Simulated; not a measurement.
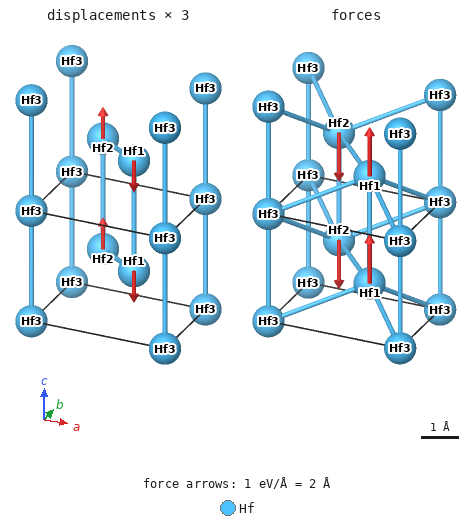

Left: a symmetric starting cell of Hf, with red arrows for the displacements applied to it (without the part that the change of the cell carries along). Right: the displaced structure with the computed forces. Besides, the cell is strained by −2.9 % along c and −1.4 % across it (volume −5.5 %). A ball-and-stick model of the cell of the calculation, repeated 1 × 1 × 2 with one cell outlined, seen slightly off an axis.

All numbers below come from DFT PBEsol, scalar-relativistic, plane waves, PAW. Settings: plane-wave cutoff 420 eV; k-point mesh 9 × 9 × 12; occupations gaussian; smearing width 0.1 eV; no spin polarisation.

How do the forces relate to the distortion?

Answer. Atoms are displaced by 0.30 Å relative to the cell: Hf1 0.30 Å along −c. No relaxation follows. The starting cell wasn't computed here and needn't be at equilibrium, so pressure and forces aren't due to the change alone. The pressure is 3.4 GPa (not all of it need come from the change, since the unchanged cell can be under pressure at this level too). The principal stresses (compression positive) are 6.1 GPa along c and 2.1 GPa across it. The largest forces, 0.69 eV/Å, act on Hf1 and Hf2; on Hf1 it points along +c. The forces point straight back along the displacements (cosine −1.00). Near-neighbour distances before and after: Hf–Hf 3.254 → 3.071 Å, Hf–Hf 3.086 → 2.998 Å, Hf–Hf 2.865 → 2.888 Å. The space group (tolerance 0.01 Å) goes from P6/mmm (No. 191) to P-3m1 (No. 164).

The PBEsol single point behind this (3 atoms in its input) took 35 s of wall time on one thread (processor not recorded). Launch command: `dft run input.yaml --threads 1 --pin off --max-ram 1331MiB --backend cpu --events-out ev --progress --plain --runs-dir out`. The program was a development build.
